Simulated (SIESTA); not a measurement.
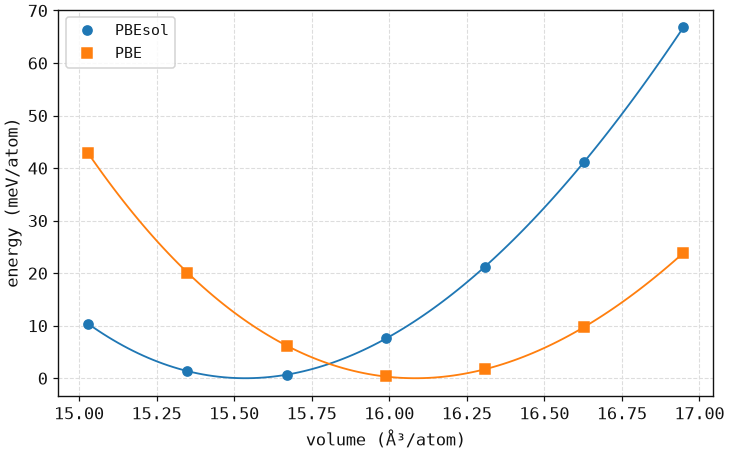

The picture above shows the energy against volume, with one curve for each functional, for TiMo (space group Cmmm).

How it was computed, with SIESTA 5.4.2: DFT in numerical atomic orbitals with pseudopotentials, no spin polarisation; energies at scaled volumes of the given cell, shape and fractions fixed, counted from the fit's minimum, third-order Birch-Murnaghan fit. All runs: no spin polarisation.

```
       setting                                                                     value
        k mesh                                                                   10×10×6
   occupations                                                               Fermi–Dirac
smearing width                                                                   0.05 eV
    potentials  PseudoDojo 0.4 standard, converted to PSML, two zetas on semicore shells
```

Tabulate the plotted points.

PBEsol:
| volume (Å³/atom) | energy (meV/atom) |
| --- | --- |
| 15.03 | 10.40 |
| 15.35 | 1.29 |
| 15.67 | 0.70 |
| 15.99 | 7.60 |
| 16.31 | 21.21 |
| 16.63 | 41.16 |
| 16.95 | 66.81 |

PBE:
| volume (Å³/atom) | energy (meV/atom) |
| --- | --- |
| 15.03 | 42.82 |
| 15.35 | 20.04 |
| 15.67 | 6.22 |
| 15.99 | 0.38 |
| 16.31 | 1.68 |
| 16.63 | 9.74 |
| 16.95 | 23.89 |

Limits of the calculation: mulliken charges of long orbitals; shape and atomic fractions are frozen while scaling, which makes layered, chain and framework solids too stiff.

Wall time of the runs with 2 atoms in the input: PBE single point (7 runs), 81 to 91 s each; PBEsol single point (7 runs), 3.6 to 4.1 min each; PBE equation of state, 9.9 min; PBEsol equation of state, 27 min. They ran on one thread of Arm Neoverse N1 or Intel Xeon 6975P-C (Granite Rapids). The times give a sense of scale, and aren't a controlled comparison. The hosts were shared with other jobs, which can slow a run.
